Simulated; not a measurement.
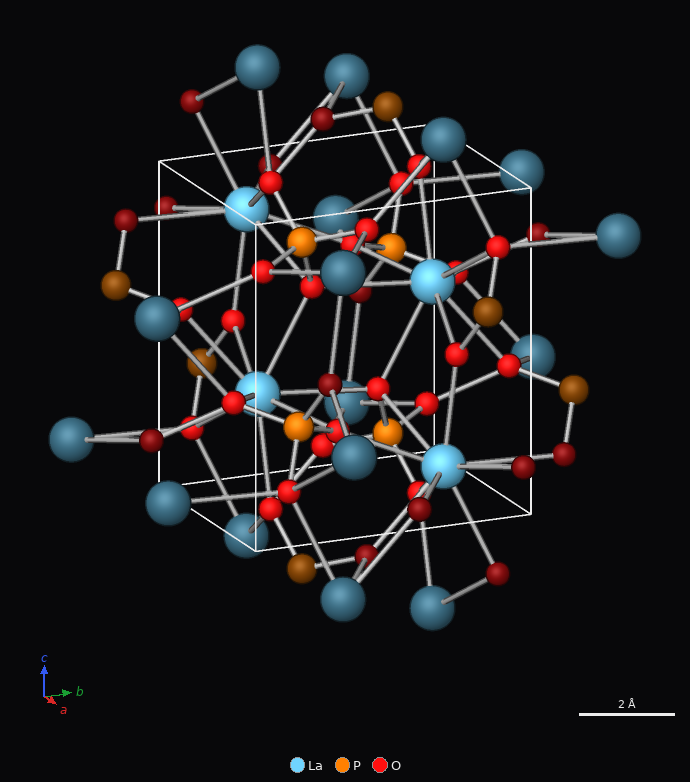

Fig. 1: The input geometry (ball-and-stick view of the reduced cell, seen slightly off an axis; neighbours outside the cell are drawn fainter).

## Field-gradient calculation of LaPO₄ (part 1 of 2)

- system: LaPO₄ (24 atoms in the cell)
- method: DFT, PBE, plane waves, PAW, spin-polarised

The structure derives from a Materials Project entry. Some settings of this run were made unusual or wrong on purpose.

**The input**
```yaml
crystal:
  lattice:
    - [6.5049612133, 0.0, 0.0]
    - [0.0, 7.07797003, 0.0]
    - [-4.9259611445, 0.0, 6.6589024289]
  atoms:
    - { symbol: La, position: [0.81835578, 0.34045451, 0.21771531] }
    - { symbol: La, position: [0.18164422, 0.84045451, 0.28228469] }
    - { symbol: La, position: [0.18164422, 0.65954549, 0.78228469] }
    - { symbol: La, position: [0.81835578, 0.15954549, 0.71771531] }
    - { symbol: P, position: [0.30786995, 0.33652697, 0.19545183] }
    - { symbol: P, position: [0.69213005, 0.83652697, 0.30454817] }
    - { symbol: P, position: [0.69213005, 0.66347303, 0.80454817] }
    - { symbol: P, position: [0.30786995, 0.16347303, 0.69545183] }
    - { symbol: O, position: [0.32906668, 0.39269731, 0.02643712] }
    - { symbol: O, position: [0.67093332, 0.89269731, 0.47356288] }
    - { symbol: O, position: [0.67093332, 0.60730269, 0.97356288] }
    - { symbol: O, position: [0.32906668, 0.10730269, 0.52643712] }
    - { symbol: O, position: [0.11751086, 0.1694167, 0.11953795] }
    - { symbol: O, position: [0.88248914, 0.6694167, 0.38046205] }
    - { symbol: O, position: [0.88248914, 0.8305833, 0.88046205] }
    - { symbol: O, position: [0.11751086, 0.3305833, 0.61953795] }
    - { symbol: O, position: [0.58130796, 0.21472704, 0.87130754] }
    - { symbol: O, position: [0.41869204, 0.71472704, 0.62869246] }
    - { symbol: O, position: [0.41869204, 0.78527296, 0.12869246] }
    - { symbol: O, position: [0.58130796, 0.28527296, 0.37130754] }
    - { symbol: O, position: [0.1960213, 0.0071683, 0.75045617] }
    - { symbol: O, position: [0.8039787, 0.5071683, 0.74954383] }
    - { symbol: O, position: [0.8039787, 0.9928317, 0.24954383] }
    - { symbol: O, position: [0.1960213, 0.4928317, 0.25045617] }
kpoints:
  mp_grid: { grid: [5, 4, 4] }
scf:
  occupations: { method: fermi_dirac, width: 0.02 }
  max_iter: 50
hamiltonian:
  xc: pbe
  pseudopotentials: { kind: paw }
output:
  forces: true
  stress: true
  populations: true
  efg:
    quadrupole_moments_barn: { La: 0.206, O: -0.02558 }
    contact_densities: true
magnetization:
  spin_polarized: true
  initial_magnetization: 7
```

Machine: 1 thread of an x86-64 CPU, shared host.

Run as:
```bash
dft run input.yaml --threads 1 --pin off --max-ram 3072MiB --backend cpu --events-out ev --progress --plain --runs-dir out
```

**Log**
```
La: projections on atomic orbitals take those of the free atom [Kr 4d10] 4f0 5s2 5p6 5d1 6s2, of charge +0.00 (hamiltonian.pseudopotentials.projection_atoms); the dataset's partial waves leave at most 1.9e-5 of an orbital's norm unspanned inside its sphere
La: output.efg is read without spin–orbit coupling, which moves field gradients at and beside such atoms by some per cent and up to a factor of two; PAW files take it under magnetization.noncollinear and magnetization.spin_orbit
Engine: dft, x86_64-unknown-linux-gnu
Pseudopotentials: kind: paw
Pseudopotential: La, paw, valence charge 11, recommended cutoff 420 eV (normal), La.paw
Pseudopotential: P, paw, valence charge 5, recommended cutoff 420 eV (normal), P.paw
Pseudopotential: O, paw, valence charge 6, recommended cutoff 420 eV (normal), O.paw
Functional definition: PBE
  parameter kappa = 0.804
  parameter beta = 0.06672455060314922
  exchange = pbe_x(kappa = kappa, mu = beta*pi^2/3)
  correlation = pbe_c(beta = beta)
Crystal: 24 atoms, lattice volume = 306.589 Å³
Basis set: ecut = 420 eV, 5967 PW (Γ), exchange–correlation on 90×96×120 points (8 copies of the dense FFT grid, shifted against one another)
Bands: 108, of which v1, the nominal top of the filled ones, is band 80 counted from 1 (79 counted from 0)
Symmetry: 4 space group operations
Space group: P21/c (ITA 14), of the structure as read, at distance tolerance 6.7e-5 Å
Magnetic group: BNS 14.75 (UNI 82), of the structure as read, at distance tolerance 6.7e-5 Å
k-points: 33 of 80
Non-local potential: La, projectors of the file, l = 0: 3, l = 1: 2, l = 2: 2, l = 3: 3
Non-local potential: P, projectors of the file, l = 0: 2, l = 1: 2, l = 2: 2
Non-local potential: O, projectors of the file, l = 0: 2, l = 1: 2, l = 2: 1
PAW form: soft (Blöchl's): semilocal exchange-correlation on the pseudo side does not see the compensation charge
PAW one-centre angular grid: La, 590 points (default); XC on 64 Gauss nodes
PAW one-centre angular grid: P, 110 points (default); XC on 64 Gauss nodes
PAW one-centre angular grid: O, 110 points (default); XC on 64 Gauss nodes
Initial density: superposition of atomic densities (chi_scale 0.1, normalization cell, long waves kept (reshape's long-wave potential 0.02 eV rms))
Starting moments: Σ|m| = 7 μB on 24 of 24 sites
Initial wavefunctions: pseudopotential atomic-orbital guess
Functional: x = pbe(κ = 0.804, μ = 0.2195149727645171), c = pbe(β = 0.06672455060314922)
SCF iter   1: F=—  HF=-37087.122885 eV  |F-HF|=—  |Δ(HF+E_count)|=         —  Δρ=1.20e-1 (↑1.20e-1 ↓6.73e-2)  dr2=1.91e2  dr2_m=2.71e0  M=7.000 μB ∫|m|=7.009 μB  β_m=0.30  ethr=3.10e-3  ⟨swp⟩=6.8  Hψ=26939  notcnv=0
Mixer restart at iter 1: flushing history
preconditioner: auto → Kerker (q_TF=auto, 2.448 Å⁻¹)  [metal: Δε(μ)=0.000 eV  Ē_g=8.933 eV  σ=0.020 eV  W_gap=0.00  n_scr=74 (ndim 8)  ℏωp=26.1 eV  f_vac=0.000  D(μ)=75.46/eV (n_scr^D=1554)]
spin=Collinear: Kerker preconditioning applied to the charge; magnetization (m = ρ↑ − ρ↓) channel mixes plain (no charge-response kernel on spin).
SCF iter   2: F=—  HF=-37072.422208 eV  |F-HF|=—  |Δ(HF+E_count)|=         —  Δρ=5.25e-2 (↑3.79e-2 ↓5.25e-2)  dr2=1.97e1  dr2_m=1.60e0  M=0.000 μB ∫|m|=0.467 μB  β_m=0.30  ethr=3.10e-3  ⟨swp⟩=6.6  Hψ=17394  notcnv=0  defer=705
Mixer restart at iter 2: flushing history
preconditioner: auto → Resta (q_TF=auto, 2.448 Å⁻¹)  ε∞=5.4  [insulator: Δε(μ)=2.626 eV  Ē_g=12.419 eV  σ=0.020 eV  W_gap=1.00  n_scr=74 (ndim 8)  ℏωp=26.1 eV  f_vac=0.000  D(μ)=0.00/eV (n_scr^D=0)  ε∞_Penn≈5.4]
spin=Collinear: Resta preconditioning applied to the charge; magnetization (m = ρ↑ − ρ↓) channel mixes plain (no charge-response kernel on spin).
SCF iter   3: F=—  HF=-37106.665600 eV  |F-HF|=—  |Δ(HF+E_count)|=    3.42e1  Δρ=3.23e-2 (↑2.76e-2 ↓3.23e-2)  dr2=7.48e0  dr2_m=8.13e-1  M=0.000 μB ∫|m|=0.359 μB  β_m=0.55  ethr=3.10e-3  ⟨swp⟩=3.3  Hψ=13822  notcnv=0  defer=1173
SCF iter   4: F=—  HF=-37134.269550 eV  |F-HF|=—  |Δ(HF+E_count)|=    2.76e1  Δρ=8.82e-3 (↑8.82e-3 ↓6.74e-3)  dr2=4.71e-1  dr2_m=3.02e-2  M=0.000 μB ∫|m|=0.140 μB  β_m=0.68  ethr=3.10e-3  ⟨swp⟩=7.0  Hψ=17008  notcnv=0  defer=839
SCF iter   5: F=—  HF=-37134.745916 eV  |F-HF|=—  |Δ(HF+E_count)|=   4.76e-1  Δρ=2.03e-3 (↑1.78e-3 ↓2.03e-3)  dr2=6.82e-2  dr2_m=2.57e-4  M=0.000 μB ∫|m|=0.035 μB  β_m=0.79  ethr=2.94e-4  ⟨swp⟩=7.7  Hψ=17003  notcnv=0  defer=432
SCF iter   6: F=—  HF=-37134.747102 eV  |F-HF|=—  |Δ(HF+E_count)|=   1.19e-3  Δρ=1.18e-3 (↑1.18e-3 ↓1.12e-3)  dr2=1.71e-2  dr2_m=7.64e-5  M=0.000 μB ∫|m|=0.006 μB  β_m=0.82  ethr=4.26e-5  ⟨swp⟩=4.5  Hψ=15993  notcnv=0  defer=407
SCF iter   7: F=—  HF=-37134.764308 eV  |F-HF|=—  |Δ(HF+E_count)|=   1.72e-2  Δρ=4.07e-4 (↑3.98e-4 ↓4.07e-4)  dr2=1.96e-3  dr2_m=4.94e-6  M=0.000 μB ∫|m|=0.003 μB  β_m=0.81  ethr=1.07e-5  ⟨swp⟩=3.3  Hψ=13224  notcnv=0  defer=388
SCF iter   8: F=—  HF=-37134.765146 eV  |F-HF|=—  |Δ(HF+E_count)|=   8.38e-4  Δρ=1.77e-4 (↑1.77e-4 ↓1.63e-4)  dr2=3.02e-4  dr2_m=1.68e-6  M=0.000 μB ∫|m|=0.003 μB  β_m=0.87  ethr=1.23e-6  ⟨swp⟩=2.2  Hψ=13667  notcnv=0  defer=385
SCF iter   9: F=—  HF=-37134.765494 eV  |F-HF|=—  |Δ(HF+E_count)|=   3.48e-4  Δρ=3.23e-5 (↑3.23e-5 ↓3.20e-5)  dr2=1.79e-5  dr2_m=1.31e-7  M=0.000 μB ∫|m|=0.001 μB  β_m=0.93  ethr=1.89e-7  ⟨swp⟩=2.1  Hψ=13367  notcnv=0  defer=386
SCF iter  10: F=—  HF=-37134.765479 eV  |F-HF|=—  |Δ(HF+E_count)|=   1.53e-5  Δρ=1.30e-5 (↑1.30e-5 ↓1.24e-5)  dr2=2.09e-6  dr2_m=1.51e-9  M=0.000 μB ∫|m|=0.000 μB  β_m=0.97  ethr=1.12e-8  ⟨swp⟩=2.1  Hψ=12654  notcnv=0  defer=385
SCF iter  11: F=—  HF=-37134.765480 eV  |F-HF|=—  |Δ(HF+E_count)|=   1.37e-6  Δρ=1.07e-5 (↑1.06e-5 ↓1.07e-5)  dr2=1.07e-6  dr2_m=1.75e-10  M=0.000 μB ∫|m|=0.000 μB  β_m=0.80  ethr=1.30e-9  ⟨swp⟩=2.1  Hψ=12613  notcnv=0  defer=384
SCF iter  12: F=—  HF=-37134.765480 eV  |F-HF|=—  |Δ(HF+E_count)|=   2.70e-7  Δρ=1.53e-6 (↑1.53e-6 ↓1.35e-6)  dr2=2.55e-8  dr2_m=2.12e-10  M=0.000 μB ∫|m|=0.000 μB  β_m=0.90  ethr=6.71e-10  ⟨swp⟩=2.0  Hψ=11818  notcnv=0  defer=384
SCF iter  13: F=-37134.765480 eV  HF=-37134.765480 eV  |F-HF|=4.66e-10  |Δ(HF+E_count)|=   2.62e-8  Δρ=5.40e-7 (↑4.28e-7 ↓5.40e-7)  dr2=3.07e-9  dr2_m=1.93e-11  M=0.000 μB ∫|m|=0.000 μB  ethr=1.59e-11  ⟨swp⟩=14.7  Hψ=38246  notcnv=0
SCF 1 converged in 13 iterations: F = -37134.765480 eV  dr2 = 3.07e-9
  greatest PAW one-centre occupation: 0.973 electrons in one spin orbital (limit 2), on the La atom at site 3 (counted from 0), in its partial waves of l = 0
```

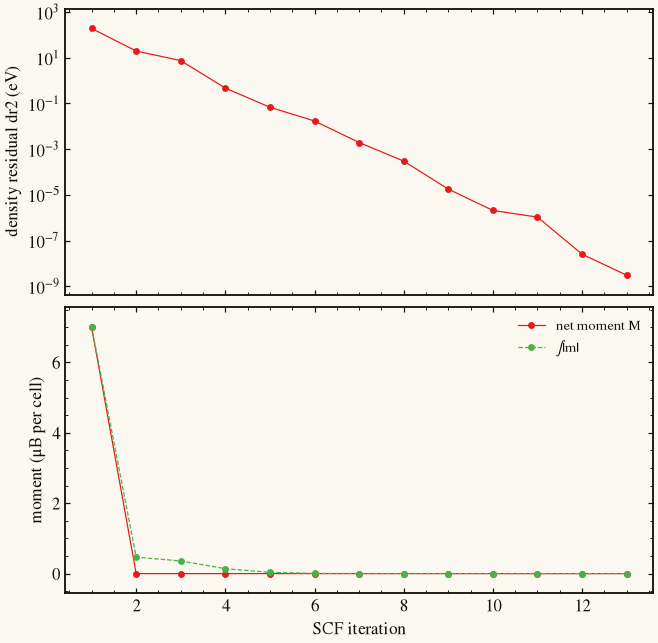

Fig. 2: Convergence of the self-consistent field: density residual dr2 and magnetic moment against the SCF iteration. The residual falls at every step. The net moment goes from 7.0 to 0.0 μB per cell, and ∫|m| falls to zero.

```
WARN: the starting moments were not kept: the SCF closed with an absolute magnetisation of 7.5e-6 μB, where they sum to 7 μB in size (24 sites). That is at most 0.1 of that sum. Measured as dr2_m measures the in/out step, that magnetisation stands 2.5e-12 eV from none, at or under the dr2_threshold of 1.0e-7 eV: it is no larger than a step whose dr2_m would equal this threshold. The system may hold no moment; this SCF shows only that its start led to no more than that. To try another start: raise the starting moments (crystal.atoms[].spin, magnetization.per_species, magnetization.initial_magnetization, or on a non-collinear deck that types none of these the spinor_matrix: blocks that start its atoms; where the total moment is fixed, keep their sum and leave initial_magnetization as it is; typed ones take the place of any that the run laid by itself, positive ones on a crystal's lanthanoids without a Hubbard term where scf.initial_density.shell_occupations: [] is typed) or, if the notice of its spin-set hold's release reads "site moments contracting" or "site moments show no strong build", lengthen the hold (scf.mixing.spin_hold: { on: { confirm: 4 } }). Each may lead to a state that holds a moment. A second SCF, from the converged charge density, with the starting moments and any scf.initial_density.shell_occupations laid on it anew, would have followed, and was not run: the deck does not ask for one (magnetization.retry_lost_moments is false, the default). To let it run, set magnetization.retry_lost_moments: true and run the deck again, where that key's refused combinations let it; where memory then withholds it, that run's warning says so.
SCF converged after 13 iterations
Magnetization: 0.0000 μB (80.0000 up, 80.0000 down)
Absolute magnetization: 0.0000 μB (∫|ρ↑−ρ↓|, with the PAW one-centre terms)
Spin contamination: 0.0000 ħ² per cell (⟨S²⟩ above its minimum at these occupations)
Per-site moments (μB) at R_I (Å): [(-7.328721596218015e-8, 1.0221169593834876), (-7.32872159551462e-8, 1.0221169593834878), (-7.328721605119339e-8, 1.0221169593834876), (-7.328721604568111e-8, 1.0221169593834878), (-8.931782461369667e-8, 0.6303853902879698), (-8.931782457363508e-8, 0.6303853902879701), (-8.931782458045985e-8, 0.6303853902879697), (-8.931782459301648e-8, 0.6303853902879699), (2.2610289596361476e-7, 0.6345622927433591), (2.2610289600302017e-7, 0.634562292743359), (2.261028960032668e-7, 0.6345622927433591), (2.261028960045063e-7, 0.6345622927433593), (2.3471476069602116e-7, 0.6392576977869334), (2.3471476080607864e-7, 0.6392576977869336), (2.3471476076310064e-7, 0.6392576977869331), (2.3471476078759868e-7, 0.6392576977869334), (2.3002854789684147e-7, 0.6303853902879699), (2.3002854795432725e-7, 0.6303853902879697), (2.300285479044678e-7, 0.6303853902879701), (2.3002854789642947e-7, 0.6303853902879698), (2.1663784969416726e-7, 0.6330416898187222), (2.1663784963784407e-7, 0.6330416898187223), (2.1663784964199234e-7, 0.6330416898187222), (2.1663784961059484e-7, 0.6330416898187221)]
Free energy (F): -37134.765480 eV
Harris-Foulkes:  -37134.765480 eV  (|F-HF|=4.66e-10)
Internal energy: -37134.765480 eV  (E = F + TS)
E sigma→0 (E₀):  -37134.765480 eV
Fermi energy:    9.846597 eV
--- Per-component energies (eV) ---
  E_band       = -219.544788
  E_kinetic    = 3932.046951
  E_local      = -7377.353612  (includes V_loc(G=0)·N_el)
  E_nonlocal   = 1275.161246
  E_hartree    = 2592.949199
  E_xc         = -2004.901879
  E_vxc        = -2366.967418  (∫ρ·V_xc dr)
  E_paw        = -26481.249153  (= ΣΔE_a)
  E_vpaw       = -868.367189  (= ΣTr[D̂ρ^β])
  E_aug_tail   = 0.039934  (compensation charges beyond the density's cutoff)
  E_ewald      = -9071.458166
  E_smearing   = -0.000000  (= −TS)
  E_closure    = -0.000000  (closes the sum)
  Σ components = -37134.765480   (vs F -37134.765480, Δ=0.00e0)
--- Forces (eV/Å), atoms counted from 1 ---
  atom   1  La    -0.01149567    -0.01099235    -0.01346773
  atom   2  La     0.01149567    -0.01099235     0.01346773
  atom   3  La     0.01149567     0.01099235     0.01346773
  atom   4  La    -0.01149567     0.01099235    -0.01346773
  atom   5  P     -0.03460257     0.01482494    -0.00592811
  atom   6  P      0.03460257     0.01482494     0.00592811
  atom   7  P      0.03460257    -0.01482494     0.00592811
  atom   8  P     -0.03460257    -0.01482494    -0.00592811
  atom   9  O      0.46765054     0.18184996    -0.50297894
  atom  10  O     -0.46765054     0.18184996     0.50297894
  atom  11  O     -0.46765054    -0.18184996     0.50297894
  atom  12  O      0.46765054    -0.18184996    -0.50297894
  atom  13  O     -0.38435866    -0.53743717    -0.23623474
  atom  14  O      0.38435866    -0.53743717     0.23623474
  atom  15  O      0.38435866     0.53743717     0.23623474
  atom  16  O     -0.38435866     0.53743717    -0.23623474
  atom  17  O      0.45518502     0.15645106     0.58058991
  atom  18  O     -0.45518502     0.15645106    -0.58058991
  atom  19  O     -0.45518502    -0.15645106    -0.58058991
  atom  20  O      0.45518502    -0.15645106     0.58058991
  atom  21  O     -0.48837283    -0.50258838     0.19792735
  atom  22  O      0.48837283    -0.50258838    -0.19792735
  atom  23  O      0.48837283     0.50258838    -0.19792735
  atom  24  O     -0.48837283     0.50258838     0.19792735
  max |Σ_I F_I| component: 1.11e-16 eV/Å
--- Stress (GPa, compression-positive) ---
        5.634316      -0.000000       0.106701
       -0.000000       5.357794      -0.000000
        0.106703      -0.000000       5.641038
  P = ⅓ Tr σ = 5.5444 GPa (55.444 kbar)
```

Of two timed runs behind this (inputs of 24 atoms), the shorter took 1.9 min of wall time and the longer 6.6 min, on one thread (processor not recorded). The program was a development build.
